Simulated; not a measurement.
# Band-structure calculation, with input and output: TaCu₃TeSe₂S (part 2 of 2)

TaCu₃TeSe₂S (Cm, 8 atoms in the cell); DFT, PBE0, plane waves, PAW, no spin polarisation; cutoff 420 eV, 4×4×4 k-mesh, fixed occupations. The structure derives from a Materials Project entry. The geometry comes from this level: r2SCAN.

Geometry of the input (Å; fractional positions):
```
4.0165  -4.0369  -0.0299
4.0165  4.0369  -0.0299
-0.2042  0.0000  5.7089
Ta 0.0015  0.0015  0.0027
Cu 0.0096  0.0096  0.5044
Cu 0.4971  0.0107  -0.0023
Cu 0.0107  0.4971  -0.0023
Te 0.7300  0.7300  0.7233
Se 0.7624  0.2557  0.2484
Se 0.2557  0.7624  0.2484
S  0.2331  0.2331  0.7773
```

### Output, continued
```
  k-point 0: bands = ["-109.9371", "-109.9371", "-109.9194", "-65.7994", "-65.7993", "-65.7814", "-65.7184", "-65.7183", "-65.7022", "-65.6990", "-65.6989", "-65.6818", "-64.2391", "-43.6365", "-43.6364", "-43.6362", "-43.6361", "-43.6206", "-43.6194", "-43.6172", "-43.6170", "-43.6147", "-43.6146", "-31.0229", "-30.9969", "-30.9954", "-30.9814", "-30.9785", "-29.4549", "-29.4277", "-29.3730", "-7.3515", "-6.4278", "-6.2344", "-4.1362", "1.4257", "1.4580", "1.7577", "2.8144", "2.9203", "3.0054", "3.5664", "3.7512", "3.8079", "3.9642", "3.9902", "4.1835", "4.1892", "4.2643", "4.4809", "4.5600", "4.5685", "4.6209", "4.9001", "5.3973", "5.4811", "5.5186", "5.7707", "5.9375", "6.8102", "6.9724", "7.0821", "10.7591", "10.8002", "11.0128", "11.0590", "11.0708", "11.4353"]
  k-point 1: bands = ["-109.9371", "-109.9371", "-109.9194", "-65.7994", "-65.7993", "-65.7814", "-65.7184", "-65.7183", "-65.7022", "-65.6990", "-65.6989", "-65.6818", "-64.2390", "-43.6365", "-43.6364", "-43.6362", "-43.6361", "-43.6206", "-43.6194", "-43.6172", "-43.6170", "-43.6147", "-43.6146", "-31.0230", "-30.9969", "-30.9954", "-30.9814", "-30.9785", "-29.4553", "-29.4278", "-29.3732", "-7.2422", "-6.5223", "-6.2335", "-4.1984", "1.5622", "1.6927", "1.9780", "2.6661", "2.9600", "3.0515", "3.4640", "3.5773", "3.6587", "3.8647", "4.0370", "4.2354", "4.2908", "4.3333", "4.4082", "4.5188", "4.5393", "4.7493", "4.9165", "5.1729", "5.4580", "5.4646", "5.7017", "5.7210", "6.4198", "6.8459", "6.9141", "10.6027", "11.0442", "11.1111", "11.2749", "11.3771", "12.5227"]
  k-point 2: bands = ["-109.9371", "-109.9371", "-109.9194", "-65.7993", "-65.7993", "-65.7814", "-65.7184", "-65.7183", "-65.7022", "-65.6990", "-65.6989", "-65.6818", "-64.2389", "-43.6365", "-43.6364", "-43.6362", "-43.6361", "-43.6206", "-43.6194", "-43.6172", "-43.6170", "-43.6147", "-43.6146", "-31.0230", "-30.9969", "-30.9954", "-30.9814", "-30.9785", "-29.4556", "-29.4279", "-29.3734", "-7.0830", "-6.6676", "-6.2325", "-4.2582", "1.7371", "2.0592", "2.2895", "2.4470", "2.9577", "3.1062", "3.2645", "3.3477", "3.5371", "3.7324", "4.0849", "4.2929", "4.3140", "4.3588", "4.4086", "4.5089", "4.6860", "4.7999", "4.8407", "4.8630", "5.3971", "5.5813", "5.5855", "5.7201", "5.8023", "6.7768", "6.8524", "10.5309", "11.0429", "11.3891", "11.5942", "11.6562", "13.6107"]
  k-point 23: bands = ["-109.9371", "-109.9371", "-109.9193", "-65.7996", "-65.7992", "-65.7814", "-65.7184", "-65.7183", "-65.7022", "-65.6991", "-65.6990", "-65.6818", "-64.2385", "-43.6364", "-43.6364", "-43.6362", "-43.6361", "-43.6207", "-43.6193", "-43.6172", "-43.6170", "-43.6147", "-43.6145", "-31.0230", "-30.9969", "-30.9954", "-30.9813", "-30.9785", "-29.4562", "-29.4288", "-29.3739", "-6.8388", "-6.5550", "-6.4881", "-4.2475", "1.9042", "1.9206", "2.0246", "2.2253", "3.0538", "3.0825", "3.3165", "3.3412", "3.5351", "3.6171", "3.7258", "3.9611", "4.3347", "4.3383", "4.3702", "4.3912", "4.4007", "4.4133", "4.8345", "5.1335", "5.1509", "5.3709", "5.4473", "5.7239", "7.2547", "7.5405", "7.6116", "11.2270", "11.2958", "11.7978", "11.8617", "11.8696", "13.2005"]
```

### File rho_z.tsv
```
# z_ang	rho[e/angstrom^3]
# format = dft-planar-average/11
# lattice	4.016473027	-4.036906603	-0.029866421
# lattice	4.016473027	4.036906603	-0.029866421
# lattice	-0.204242332	0.000000000	5.708918878
# sites	8
# site	73	0.011475132	0.000000000	0.015437168
# site	29	-0.026118421	0.000000000	2.879283741
# site	29	2.040136945	-1.963744272	-0.028293262
# site	29	2.040136945	1.963744272	-0.028293262
# site	52	5.715945045	0.000000000	4.085501998
# site	34	4.038275137	-2.045324823	1.387946566
# site	34	4.038275137	2.045324823	1.387946566
# site	16	1.713641010	0.000000000	4.423446930
0.000000	1.977712e0
0.142814	1.684483e0
0.285629	1.158632e0
0.428443	7.363807e-1
0.571257	4.947835e-1
0.714071	3.856286e-1
0.856886	3.865143e-1
0.999700	5.143541e-1
1.142514	7.848255e-1
1.285329	1.106214e0
1.428143	1.239542e0
1.570957	1.051610e0
1.713771	7.058690e-1
1.856586	4.264626e-1
1.999400	2.739760e-1
2.142214	2.123050e-1
2.285028	2.137966e-1
2.427843	2.857484e-1
2.570657	4.599005e-1
2.713471	7.096749e-1
2.856286	8.719104e-1
2.999100	7.947509e-1
3.141914	5.592299e-1
3.284728	3.553476e-1
3.427543	2.637370e-1
3.570357	2.741619e-1
3.713171	3.560101e-1
3.855986	4.693243e-1
3.998800	5.651123e-1
4.141614	6.046808e-1
4.284428	5.759910e-1
4.427243	4.987543e-1
4.570057	4.111121e-1
4.712871	3.490189e-1
4.855686	3.345350e-1
4.998500	3.831837e-1
5.141314	5.168315e-1
5.284128	7.899890e-1
5.426943	1.249516e0
5.569757	1.767465e0
```

### File v_z.tsv
```
# z_ang	v_es[eV]	v_tot[eV]
# format = dft-planar-average/11
# xc	pbe0
# density_cutoff_ev	1680
# datasets	Ta=:simpson_from_first_knot:soft:fock:shift=0	Cu=:simpson_from_first_knot:soft:fock:shift=0	Te=:simpson_from_first_knot:soft:fock:shift=0	Se=:simpson_from_first_knot:soft:fock:shift=0	S=:simpson_from_first_knot:soft:fock:shift=0
# lattice	4.016473027	-4.036906603	-0.029866421
# lattice	4.016473027	4.036906603	-0.029866421
# lattice	-0.204242332	0.000000000	5.708918878
# sites	8
# site	73	0.011475132	0.000000000	0.015437168
# site	29	-0.026118421	0.000000000	2.879283741
# site	29	2.040136945	-1.963744272	-0.028293262
# site	29	2.040136945	1.963744272	-0.028293262
# site	52	5.715945045	0.000000000	4.085501998
# site	34	4.038275137	-2.045324823	1.387946566
# site	34	4.038275137	2.045324823	1.387946566
# site	16	1.713641010	0.000000000	4.423446930
0.000000	-1.012027e0	-1.010439e1
0.142814	-6.566508e-1	-9.671590e0
0.285629	3.383336e-1	-8.492842e0
0.428443	1.740620e0	-6.838752e0
0.571257	3.118225e0	-5.182276e0
0.714071	4.282811e0	-3.737869e0
0.856886	5.256836e0	-2.544060e0
0.999700	6.012189e0	-1.689754e0
1.142514	6.572144e0	-1.130648e0
1.285329	6.982763e0	-7.219660e-1
1.428143	7.285101e0	-3.310115e-1
1.570957	7.515101e0	8.238978e-2
1.713771	7.710342e0	5.456408e-1
1.856586	7.923797e0	1.083082e0
1.999400	8.213334e0	1.670650e0
2.142214	8.606180e0	2.297143e0
2.285028	9.014239e0	2.894267e0
2.427843	9.175692e0	3.195587e0
2.570657	9.050210e0	3.146833e0
2.713471	8.864186e0	2.984299e0
2.856286	8.703909e0	2.812821e0
2.999100	8.561334e0	2.633408e0
3.141914	8.369411e0	2.373816e0
3.284728	8.200972e0	2.099826e0
3.427543	8.256198e0	1.997497e0
3.570357	8.530234e0	2.048980e0
3.713171	8.785069e0	2.042219e0
3.855986	8.844069e0	1.841340e0
3.998800	8.724811e0	1.470348e0
4.141614	8.419433e0	9.267911e-1
4.284428	7.837492e0	1.502567e-1
4.427243	7.012851e0	-7.896293e-1
4.570057	6.119319e0	-1.700054e0
4.712871	5.322925e0	-2.486668e0
4.855686	4.619335e0	-3.266618e0
4.998500	3.866145e0	-4.225693e0
5.141314	2.878149e0	-5.492054e0
5.284128	1.573914e0	-7.073304e0
5.426943	2.455229e-1	-8.641710e0
5.569757	-6.881639e-1	-9.734493e0
```

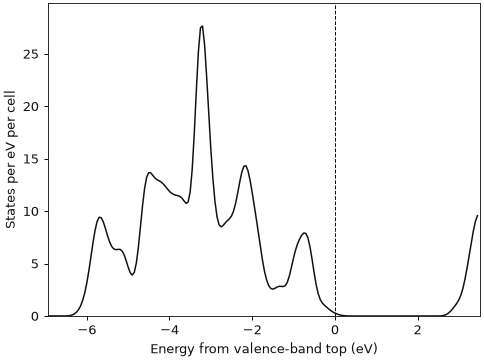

Density of states (the curve is built from the levels of the k mesh with Gaussians 0.3 eV wide, which also blur the band edges), with energies from the valence-band top. There is a gap of 2.89 eV on the k-point mesh. Small ripples come from the finite k-point mesh.

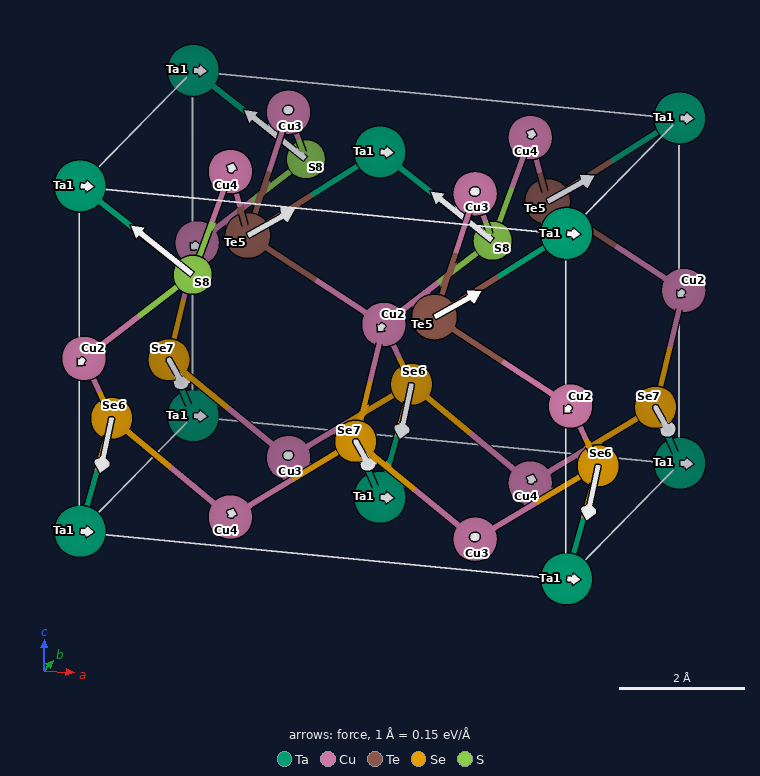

Forces on the atoms as white arrows (ball-and-stick view of the cell 2 times as large as that of the calculation, set on its symmetry axes, seen slightly off an axis; atoms are numbered from 1 in the order of the input). The largest act on S8 (0.20 eV/Å); Se6, Se7 (0.18 eV/Å); Te5 (0.14 eV/Å). The geometry is not a stationary point of this energy.

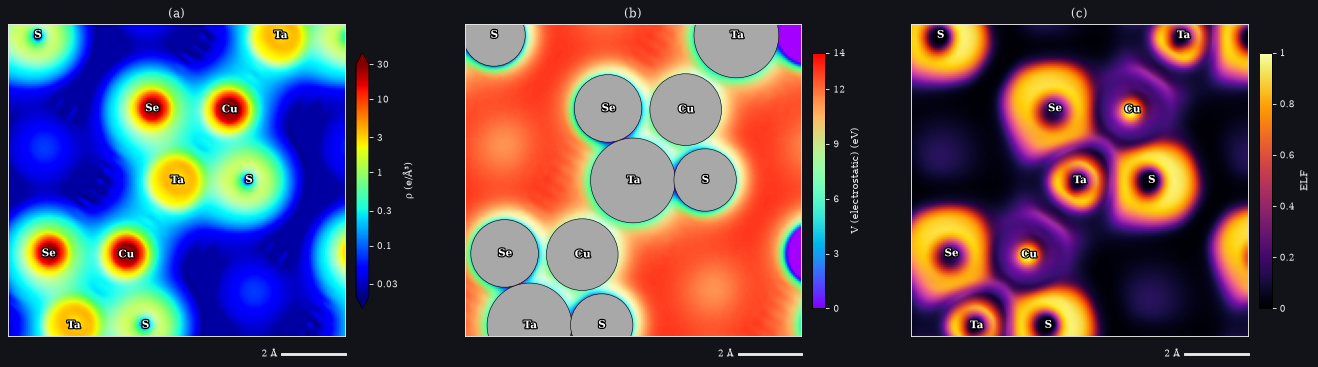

(a) valence charge density (pseudo); (b) electrostatic potential (local pseudopotential plus Hartree) felt by an electron; (c) electron localisation function on the (111) plane of the conventional cell. Grey discs, where drawn, cover atomic cores. Atoms in the plane: Ta, Cu, Se and S. Ta–S (2.31 Å): ρ at the midpoint is about 0.75 e/Å³; the ELF is about 0.50 at the midpoint. Cu–S (2.33 Å): ρ at the midpoint is about 0.49 e/Å³; the ELF is about 0.40 at the midpoint. Ta–Se (2.44 Å): ρ at the midpoint is about 0.65 e/Å³; the ELF is about 0.50 at the midpoint. The density dies away to nearly zero in the voids. The strong features right at Ta and Cu lie inside the PAW spheres (semicore, d or f shells) and say nothing about bonding. Outside the cores the potential energy rises away from the atoms and is highest about 2.1 Å from the nearest atoms; outside the discs it spans about 13 eV, and its zero is arbitrary. In a PAW calculation such maps are meaningful between the atoms, not at the nuclei.

### Key numbers

| quantity | value |
| --- | --- |
| outcome | converged |
| space group (tolerance 0.01 Å) | Cm (8) |
| electrons treated | 124 |
| free energy | −48635.1863 eV |
| Fermi energy | 7.612 eV |
| gap on the k-point mesh | 2.89 eV |
| pressure | 0.80 GPa |
| largest force (length of the vector) | 0.197 eV/Å |
| wall time | 8.6 min (CPU time 31 min) |
| peak memory | 4 GiB |

The program warns: the exchange loop's threshold is looser than advised for the stress; the SCF threshold is looser than advised for the printed stress. Spin–orbit coupling is left out, which matters for Ta.

Hardware: 4 threads of Arm Neoverse V1. The host was shared, and the program was a development build.
